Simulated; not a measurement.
## Run report: TiAl, geometry relaxation (part 2 of 2)

The same run, continued: TiAl (P4/mmm, 2 atoms in the cell); DFT PBEsol, scalar-relativistic, plane waves, PAW, no spin polarisation; cutoff 420 eV, 14×14×10 k-mesh, Gaussian smearing of 0.1 eV. The structure derives from an entry of the Crystallography Open Database.

Geometry of the input (Å; fractional positions):
```
2.8373  0.0000  0.0000
0.0000  2.8373  0.0000
0.0000  0.0000  4.0591
Ti 0.0000  0.0000  0.0000
Al 0.5000  0.5000  0.5000
```

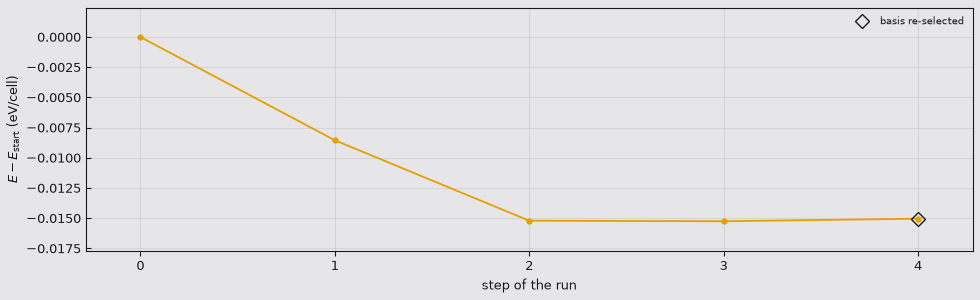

*Progress of the relaxation, step by step (the first geometry is step 0 here and step 1 in the log).*

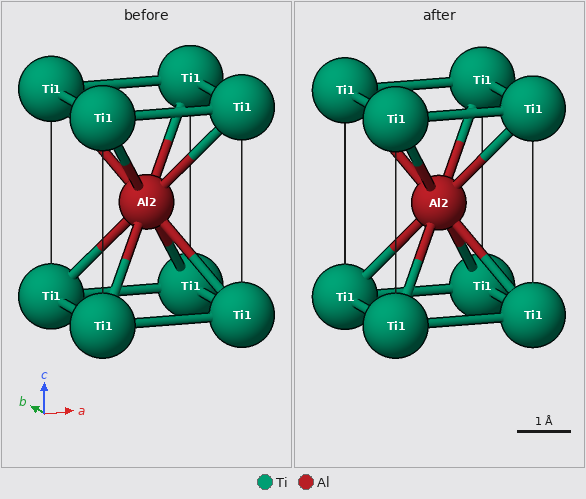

*Before (left) and after (right) the relaxation, at one scale (ball-and-stick view of the cell of the calculation, seen slightly off an axis).*

The atoms keep their places relative to the cell (all moves are under 0.005 Å). Cell: a = b 2.837 → 2.795 Å (−1.5 %), c 4.059 → 4.039 Å (−0.5 %). Volume −3.4 %. Among the contacts that change: Ti1–Ti1 2.837 → 2.795 Å, Al2–Al2 2.837 → 2.795 Å, Ti1–Al2 2.854 → 2.826 Å. The space group stays P4/mmm (No. 123). After 3 geometry steps the energy has fallen by 15.2 meV per cell of the calculation. All forces vanish by symmetry, so only the cell relaxes. Pressure: −3.96 GPa at the start and −0.02 GPa at the end. A last SCF at the same geometry on a re-selected plane-wave basis shifts the energy by +0.2 meV per cell of the calculation. (Atoms are counted from 1 in the order of the input.)

```
basis re-selected at this cell: Δ(F+E_penalty+E_count) = +2.088e-4 eV, ΔP = -0.013 GPa vs the last step (what re-selecting the basis moved, of the pressure what is left beyond the Pulay correction that the steps carried, after the strain that the cell walked since its last selection, with what the two solves' SCF thresholds leave and, on support functions, any second-order correction that the steps lacked; it is no measure of the basis error at this ecutwfc). The dense FFT grid was sized anew with the basis: this SCF ran on 20×20×27 points, the steps before it on 20×20×30, so part of this shift can come from that change (see relax.cell in the input reference). This SCF's stress stands 4.15e-2 GPa from its target on what of the cell is left free (relax.cell.stress_tol is 5.00e-2 GPa) and its largest allowed force component is 2.47e-31 eV/Å (relax.f_tol is 5.00e-3 eV/Å): within both
SCF converged after 6 iterations
Free energy (F): -2999.270202 eV
Harris-Foulkes:  -2999.270202 eV  (|F-HF|=4.55e-13)
Internal energy: -2999.261878 eV  (E = F + TS)
E sigma→0 (E₀):  -2999.266040 eV
Entropy (-TS):   -0.008324 eV (-4.162 meV/atom)
Fermi energy:    11.251354 eV
--- Per-component energies (eV) ---
  E_band       = -159.228135
  E_kinetic    = 297.392857
  E_local      = -1064.871409  (includes V_loc(G=0)·N_el)
  E_nonlocal   = 20.564747
  E_hartree    = 457.242043
  E_xc         = -136.991804
  E_vxc        = -151.819769  (∫ρ·V_xc dr)
  E_paw        = -1477.926517  (= ΣΔE_a)
  E_vpaw       = -174.978762  (= ΣTr[D̂ρ^β])
  E_aug_tail   = 0.000116  (compensation charges beyond the density's cutoff)
  E_ewald      = -1094.830433
  E_core_change = 0.158523  (= ΣΔE_core)
  E_smearing   = -0.008324  (= −TS)
  E_closure    = 0.000000  (closes the sum)
  Σ components = -2999.270202   (vs F -2999.270202, Δ=0.00e0)
--- Forces (eV/Å), atoms counted from 1 ---
  atom   1  Ti     0.00000000    -0.00000000     0.00000000
  atom   2  Al     0.00000000     0.00000000     0.00000000
  max |Σ_I F_I| component: 4.93e-31 eV/Å
--- Stress (GPa, compression-positive) ---
       -0.041525      -0.000000       0.000000
       -0.000000      -0.041525       0.000000
        0.000000       0.000000       0.035037
  P = ⅓ Tr σ = -0.0160 GPa (-0.160 kbar)
--- Band table (eV; the first three rows and the last of 216) ---
  k-point 0: bands = ["-45.0571", "-21.5653", "-21.1011", "-21.1011", "2.0960", "9.3047", "10.3696", "10.9021", "13.4882", "13.4882", "14.6589", "17.6095"]
  k-point 1: bands = ["-45.0570", "-21.5672", "-21.1010", "-21.1010", "2.1901", "8.9007", "10.3855", "11.0975", "13.4498", "13.4498", "14.6603", "17.9079"]
  k-point 2: bands = ["-45.0568", "-21.5722", "-21.1009", "-21.1009", "2.4636", "8.0515", "10.4278", "11.4077", "13.3536", "13.3536", "14.6638", "18.6798"]
  k-point 215: bands = ["-44.9252", "-21.5544", "-21.5544", "-21.4513", "8.6277", "8.9320", "8.9320", "13.1952", "13.4446", "13.9488", "15.5274", "15.5274"]
--- Relaxed structure (4 steps of the walk, 4 accepted, 1 SCFs on fresh bases) ---
  F+E_penalty+E_count = -2999.27020171 eV   max|allowed force component| = 2.465e-31 eV/Å   (the final SCF, on the basis selected at the relaxed cell)
  cell:  # Å, volume = 31.5543 Å³
    - [2.79515859849481, 3.4184480453416355e-34, 0.0]
    - [6.836896090683271e-34, 2.7951585984948104, 0.0]
    - [0.0, 0.0, 4.038740475016784]
  atoms:
    - { symbol: Ti, position: [-3.3939483741360377e-35, -4.109859359305358e-36, 0.0] }
    - { symbol: Al, position: [0.49999999999999994, 0.49999999999999994, 0.49999999999999994] }
```

## Trajectory as extended XYZ (Å, eV, eV/Å), 5 frames, from step=1 to step=5
```
2
Lattice="2.8373 0.0000 0.0000 0.0000 2.8373 0.0000 0.0000 0.0000 4.0591" Properties=species:S:1:pos:R:3:forces:R:3 step=1 energy=-2999.25516 pressure_GPa=-3.96
Ti    0.0000    0.0000    0.0000    0.0000   0.0000   0.0000
Al    1.4186    1.4186    2.0295    0.0000   0.0000   0.0000
2
Lattice="2.7738 0.0000 0.0000 0.0000 2.7738 0.0000 0.0000 0.0000 4.0045" Properties=species:S:1:pos:R:3:forces:R:3 step=2 energy=-2999.26371 pressure_GPa=3.02
Ti    0.0000    0.0000    0.0000    0.0000   0.0000   0.0000
Al    1.3869    1.3869    2.0023    0.0000   0.0000   0.0000
2
Lattice="2.7974 0.0000 0.0000 0.0000 2.7974 0.0000 0.0000 0.0000 4.0364" Properties=species:S:1:pos:R:3:forces:R:3 step=3 energy=-2999.27036 pressure_GPa=-0.13
Ti    0.0000    0.0000    0.0000    0.0000   0.0000   0.0000
Al    1.3987    1.3987    2.0182    0.0000   0.0000   0.0000
2
Lattice="2.7952 0.0000 0.0000 0.0000 2.7952 0.0000 0.0000 0.0000 4.0387" Properties=species:S:1:pos:R:3:forces:R:3 step=4 energy=-2999.27041 pressure_GPa=-0.00
Ti    0.0000    0.0000    0.0000    0.0000   0.0000   0.0000
Al    1.3976    1.3976    2.0194    0.0000   0.0000   0.0000
2
Lattice="2.7952 0.0000 0.0000 0.0000 2.7952 0.0000 0.0000 0.0000 4.0387" Properties=species:S:1:pos:R:3:forces:R:3 step=5 energy=-2999.27020 pressure_GPa=-0.02
Ti    0.0000    0.0000    0.0000    0.0000   0.0000   0.0000
Al    1.3976    1.3976    2.0194    0.0000   0.0000   0.0000
```

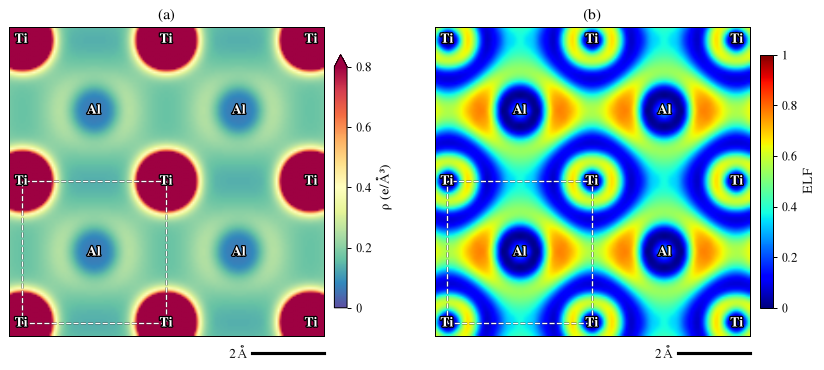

*(a) valence electron density; (b) ELF on the (11̄0) plane of the conventional cell.*

Atoms in the plane: Ti and Al. Away from the nuclei the density in this plane falls to 0.14 e/Å³ at its lowest. The strong features right at Ti lie inside the PAW spheres (semicore, d or f shells) and say nothing about bonding. The plotted fields are those of the smooth pseudo-waves, so they aren't physical inside the PAW spheres.

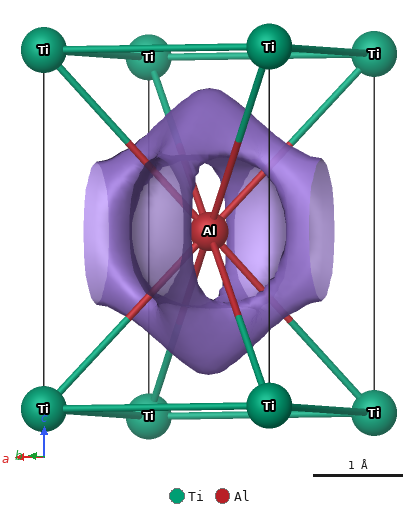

*Isosurface of the electron localisation function at 0.65 (purple), seen at an oblique angle. Only the valence region is drawn (cores and ρ < 0.01 e/Å³ removed). Sticks mark near contacts. The outline is the cell set on symmetry axes.*

Values along some short contacts: Ti–Ti (2.80 Å): the ELF is about 0.30 at the midpoint (no shared electron pair). Al–Al (2.80 Å): the ELF peaks at about 0.70 between the atoms.

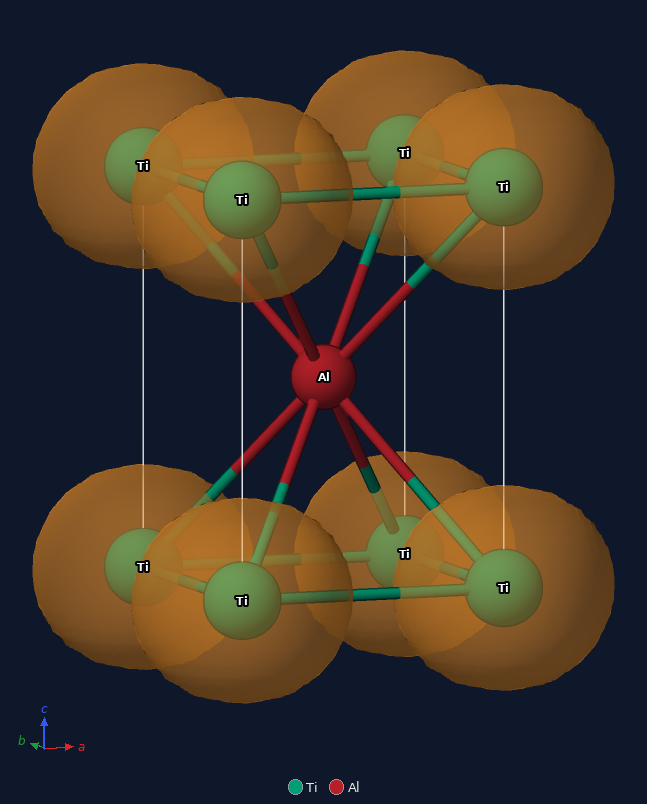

*Isosurface of the valence pseudo-density at 0.3 e/Å³ (orange), seen slightly off an axis. Sticks mark near contacts. The outline is the cell set on symmetry axes.*

At this value the density breaks into separate islands; it holds about 65 % of the electrons treated as valence (semicore included). It is pinched off along the Ti–Ti (2.80 Å), Al–Al (2.80 Å) and Ti–Al (2.83 Å) contacts. On the grid the lowest density along these lines, outside the cores, is 0.24 e/Å³ (Ti–Ti, 2.80 Å), 0.23 e/Å³ (Al–Al, 2.80 Å) and 0.21 e/Å³ (Ti–Al, 2.83 Å).

A run of the PBEsol cell relaxation behind this (2 atoms in its input) took 13 s (wall time) on one thread of Intel Xeon 6975P-C (Granite Rapids), with a peak memory of 0.46 GiB. The command was `dft run input.yaml --threads 1 --pin off --max-ram 2560MiB --backend cpu --events-out ev --progress --plain --runs-dir out`. The host was shared with other jobs. The program was a development build.
